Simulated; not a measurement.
Ta₂O₅: band-structure calculation (part 2 of 2)

Ta₂O₅ (Pbam, 14 atoms in the cell); DFT, PBE0, plane waves, PAW, no spin polarisation; cutoff 420 eV, 4×2×4 k-mesh, fixed occupations. The structure derives from a Materials Project entry. The geometry comes from this level: r2SCAN.

Geometry of the input (Å; fractional positions):
```
5.5972  0.0000  0.0000
0.0000  12.1295  0.0000
0.0000  0.0000  3.5626
Ta 0.1471  0.8576  0.5000
Ta 0.8529  0.1424  0.5000
Ta 0.6471  0.6424  0.5000
Ta 0.3529  0.3576  0.5000
O  0.2639  0.8820  0.0000
O  0.7361  0.1180  0.0000
O  0.7639  0.6180  0.0000
O  0.2361  0.3820  0.0000
O  0.3819  0.7279  0.5000
O  0.6181  0.2721  0.5000
O  -0.1181  0.7721  0.5000
O  1.1181  0.2279  0.5000
O  0.0000  0.0000  0.5000
O  0.5000  0.5000  0.5000
```

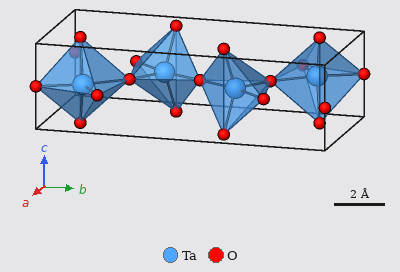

**Figure 1.** The structure (polyhedral view of the cell of the calculation, seen slightly off an axis; polyhedra are completed across the faces of the cell). An atom can appear more than once, as a periodic image.

```
hybrid outer 2: dexx = +5.917e-6 eV, tail = 4.13e-8 eV, Δε = 1.88e-3 eV (about 3.88e-5 eV left of the loop's levels), ΔF = 7.99e-3 eV/Å (tail 7.30e-4)
the search or the solves at the SCF's close seem to have found levels that the self-consistency loop had missed (the run counts 2). By its estimate they hold under 1e-12 electrons; where the run keeps them, the occupations were computed again with them
NSCF: frozen V_eff on 9 k-points
hybrid SCF converged: 2 outer / 16 inner (+5 warm-up), last move |dexx| = 5.92e-6 eV, tail = 4.13e-8 eV
Stability not checked: this state was not tested for a lower state beside it, because the functional holds exact exchange (a hybrid, or Hartree-Fock), whose exchange loop this test does not read (fock_operator; see scf.lower_state_search)
Free energy (F): -45409.035066 eV
Frozen-core exchange: fock
Harris-Foulkes:  -45409.035066 eV  (|F-HF|=8.88e-10)
Internal energy: -45409.035066 eV  (E = F + TS)
E sigma→0 (E₀):  -45409.035066 eV
Fermi energy:    2.691604 eV
--- Per-component energies (eV) ---
  E_band       = -1650.818205
  E_kinetic    = 3201.120420
  E_local      = -10550.285115  (includes V_loc(G=0)·N_el)
  E_nonlocal   = 538.905989
  E_hartree    = 3995.313252
  E_xc         = -1235.814845
  E_vxc        = -1346.135748  (∫ρ·V_xc dr)
  E_exx        = -384.543306  (= α·E_x^exact, valence–valence)
  E_paw        = -35143.445631  (= ΣΔE_a)
  E_vpaw       = -715.987071  (= ΣTr[D̂ρ^β])
  E_aug_tail   = 0.025041  (compensation charges beyond the density's cutoff)
  E_ewald      = -5816.587613
  E_core_change = -13.723258  (= ΣΔE_core)
  E_smearing   = -0.000000  (= −TS)
  E_closure    = -0.000000  (closes the sum)
  Σ components = -45409.035066   (vs F -45409.035066, Δ=0.00e0)
--- Forces (eV/Å), atoms counted from 1 ---
  atom   1  Ta    -0.10428494    -0.02120415     0.00000000
  atom   2  Ta     0.10428494     0.02120415    -0.00000000
  atom   3  Ta    -0.10428494     0.02120415     0.00000000
  atom   4  Ta     0.10428494    -0.02120415    -0.00000000
  atom   5  O     -0.10140698    -0.04216165     0.00000000
  atom   6  O      0.10140698     0.04216165    -0.00000000
  atom   7  O     -0.10140698     0.04216165     0.00000000
  atom   8  O      0.10140698    -0.04216165    -0.00000000
  atom   9  O      0.13482763    -0.04214058    -0.00000000
  atom  10  O     -0.13482763     0.04214058     0.00000000
  atom  11  O      0.13482763     0.04214058    -0.00000000
  atom  12  O     -0.13482763    -0.04214058     0.00000000
  atom  13  O     -0.00000000     0.00000000     0.00000000
  atom  14  O      0.00000000     0.00000000     0.00000000
  max |Σ_I F_I| component: 1.58e-29 eV/Å
--- Stress (GPa, compression-positive) ---
       -0.684908      -0.000000       0.000000
       -0.000000      -0.843760       0.000000
        0.000000       0.000000      -0.495370
  P = ⅓ Tr σ = -0.6747 GPa (-6.747 kbar)
--- Band table (eV; the first three rows and the last of 18) ---
  k-point 0: bands = ["-67.6354", "-67.6349", "-67.6342", "-67.6337", "-33.1027", "-33.0977", "-33.0746", "-33.0694", "-32.8848", "-32.8762", "-32.8036", "-32.7839", "-32.7643", "-32.7587", "-32.7550", "-32.7494", "-16.4744", "-16.2929", "-16.0586", "-16.0021", "-15.6626", "-15.5495", "-15.3833", "-15.3283", "-14.9611", "-14.8715", "-3.0184", "-2.7458", "-2.0413", "-1.9035", "-1.8350", "-1.6168", "-1.6154", "-1.1691", "-1.1323", "-1.1244", "-0.9838", "-0.6818", "-0.4353", "-0.1460", "-0.1357", "-0.0392", "0.2291", "0.4508", "0.6008", "0.6594", "1.0913", "1.1238", "1.3970", "1.4505", "1.4892", "1.5634", "1.7575", "1.8870", "2.0225", "2.3819", "8.2559", "8.3410", "8.6050", "9.7659", "9.7776", "9.7974", "10.3466"]
  k-point 1: bands = ["-67.6333", "-67.6328", "-67.6321", "-67.6315", "-33.0949", "-33.0901", "-33.0676", "-33.0626", "-32.9077", "-32.8989", "-32.8943", "-32.8889", "-32.8727", "-32.8680", "-32.7947", "-32.7758", "-16.1403", "-15.8520", "-15.6580", "-15.4733", "-15.4614", "-15.3297", "-15.2883", "-15.1728", "-14.9282", "-14.8417", "-2.9983", "-2.6889", "-2.2774", "-2.2560", "-2.0492", "-2.0147", "-1.9710", "-1.7101", "-1.6574", "-1.0834", "-1.0738", "-0.9395", "-0.7796", "-0.4111", "-0.1866", "0.1508", "0.2834", "0.3834", "0.8005", "0.8418", "0.8749", "0.9006", "1.3327", "1.5772", "1.5867", "1.6793", "1.8526", "2.1740", "2.3205", "2.3459", "8.1899", "9.0373", "9.1687", "9.6944", "9.9022", "10.3821", "10.4744"]
  k-point 2: bands = ["-67.6311", "-67.6305", "-67.6299", "-67.6293", "-33.0807", "-33.0756", "-33.0542", "-33.0487", "-33.0444", "-33.0389", "-33.0347", "-33.0291", "-32.8676", "-32.8597", "-32.7872", "-32.7681", "-15.9497", "-15.6204", "-15.5794", "-15.3416", "-14.9434", "-14.8529", "-14.8461", "-14.8356", "-14.8288", "-14.8287", "-3.0194", "-2.6672", "-2.2202", "-2.1609", "-2.0815", "-2.0508", "-1.8617", "-1.8603", "-1.5666", "-1.5610", "-1.3323", "-1.2841", "-0.9468", "-0.7687", "-0.3166", "-0.2409", "-0.0763", "0.1680", "0.3773", "0.5224", "0.7302", "1.1752", "1.3174", "1.4465", "1.5121", "1.6563", "1.7306", "1.9926", "2.5243", "2.6916", "8.0494", "9.3092", "9.3346", "9.4718", "9.7108", "9.7827", "9.7992"]
  k-point 17: bands = ["-67.6305", "-67.6305", "-67.6299", "-67.6299", "-33.0671", "-33.0671", "-33.0669", "-33.0669", "-33.0395", "-33.0395", "-33.0340", "-33.0340", "-32.8614", "-32.8614", "-32.7755", "-32.7755", "-15.7924", "-15.7924", "-15.4583", "-15.4583", "-14.8759", "-14.8759", "-14.8432", "-14.8432", "-14.8388", "-14.8388", "-2.9070", "-2.9070", "-2.1952", "-2.1952", "-1.9711", "-1.9711", "-1.9327", "-1.9327", "-1.4143", "-1.4143", "-1.3043", "-1.3043", "-0.6509", "-0.6509", "-0.1062", "-0.1062", "-0.0367", "-0.0367", "0.1864", "0.1864", "0.5706", "0.5706", "1.4351", "1.4351", "1.6128", "1.6128", "1.6586", "1.6586", "2.6235", "2.6235", "9.4985", "9.4985", "9.5262", "9.5262", "9.7862", "9.7862", "9.8649"]
```

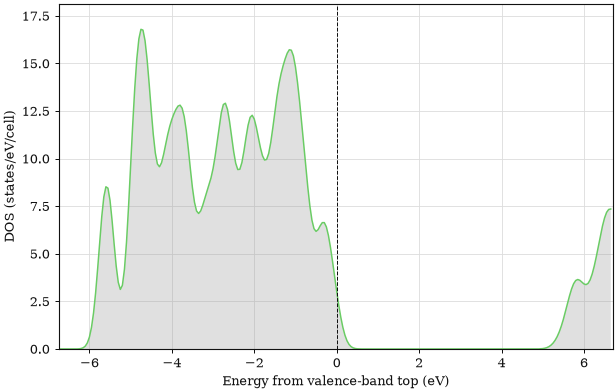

**Figure 2.** Density of states (the curve is built from the levels of the k mesh with Gaussians 0.4 eV wide, which also blur the band edges), with energies from the valence-band top. There is a gap of 5.36 eV on the k-point mesh. Small ripples come from the finite k-point mesh.

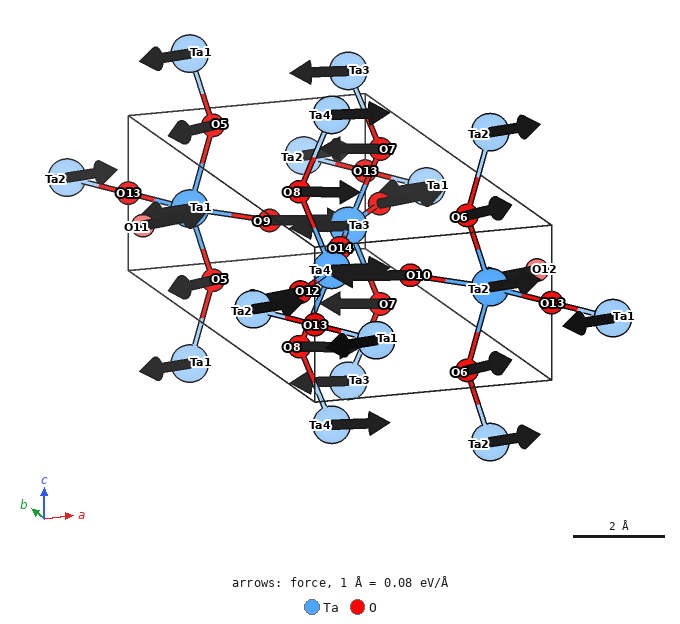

**Figure 3.** Forces on the atoms as black arrows (ball-and-stick view of the cell of the calculation, seen slightly off an axis; neighbours outside the cell are drawn fainter; atoms are numbered from 1 in the order of the input). The largest act on O9, O10, O11, O12 (0.14 eV/Å); O5, O6, O7, O8 (0.11 eV/Å); all 4 Ta atoms (0.11 eV/Å). The geometry is not a stationary point of this energy.

## Key numbers

| quantity | value |
| --- | --- |
| outcome | converged |
| space group (tolerance 0.01 Å) | Pbam (55) |
| electrons treated | 112 |
| free energy | −45409.0351 eV |
| Fermi energy | 2.692 eV |
| gap on the k-point mesh | 5.36 eV |
| pressure | −0.67 GPa |
| largest force (length of the vector) | 0.141 eV/Å |
| hardware | 1 × NVIDIA H100 80GB HBM3, 2 threads of AMD EPYC (Zen 3), 1656 GiB of memory available, shared host |
| wall time | 2 min (CPU time 2.9 min) |
| peak memory | 3.3 GiB |

## Remarks

The program warns: the exchange loop's threshold is looser than advised for the stress; the SCF threshold is looser than advised for the printed stress. Spin–orbit coupling is left out, which matters for Ta.
